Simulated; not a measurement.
Input

```
crystal:
  lattice:
    - [0.0, 2.1904003773, 2.1904003773]
    - [2.1904003773, 0.0, 2.1904003773]
    - [2.1904003773, 2.1904003773, 0.0]
  atoms:
    - { symbol: W, position: [0.5, 0.5, 0.5] }
    - { symbol: C, position: [0.0, 0.0, 0.0] }
basis:
  ecutwfc: 420
kpoints:
  mp_grid: { grid: [16, 16, 16] }
hamiltonian:
  xc: pbe
scf:
  occupations: { method: gaussian, width: 0.1 }
output:
  forces: true
  stress: true
  eigenvalues: true
  write_density: true
  write_potential: true
  elf: true
  volumetric_format: npy
relax:
  adjacent_minimum: "off"
  f_tol: 0.01
  max_steps: 60
  cell: { stress_tol: 0.1 }
```

Command:

```sh
dft run input.yaml --threads 1 --pin off --max-ram 2560MiB --backend cpu --events-out ev --progress --plain --runs-dir out
```

Below, planes, directions and counts refer to the conventional cell (a = 4.38 Å, b = 4.38 Å, c = 4.38 Å, α = 90.00°, β = 90.00°, γ = 90.00°).

The fields are those of the relaxed geometry.

Space group Fm-3m.

All numbers below come from DFT PBE, scalar-relativistic, plane waves, PAW.

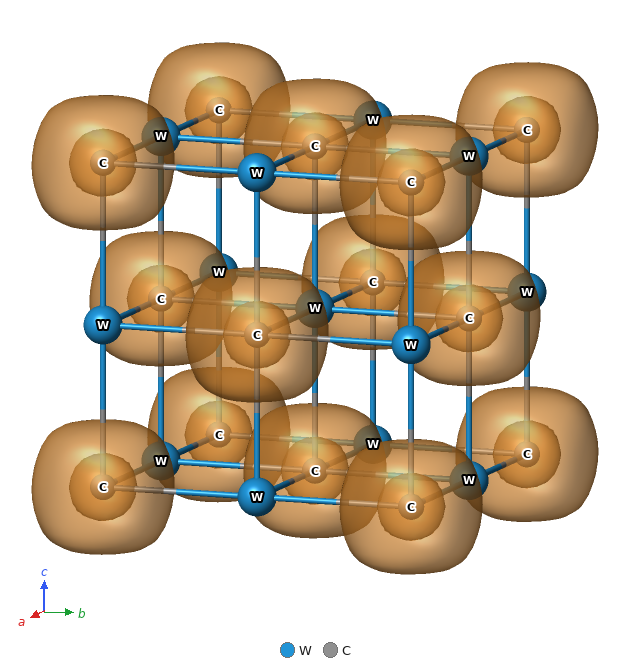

WC. Isosurface of the ELF at 0.6 (orange), seen slightly off an axis. Core shells and regions of very low density are left out. Sticks mark near contacts.

In a PAW calculation such maps are meaningful between the atoms, not at the nuclei.

Describe the localisation domains.

The ELF exceeds this value in four regions wrapped around C (the valence shell of each), counted in one cell of 8 atoms. Regions shared between cells count once.

Values along the shortest contacts:
W–C (2.19 Å): the ELF peaks at about 0.75 in the valence shell of C, 0.7 Å from its nucleus, and is about 0.25 at the midpoint.

Run time: the PBE cell relaxation behind this (2 atoms in its input) took 4.2 s on one thread of AMD EPYC 9R45 (Zen 5), with a peak memory of 0.42 GiB. The host was shared, and the program was a development build.
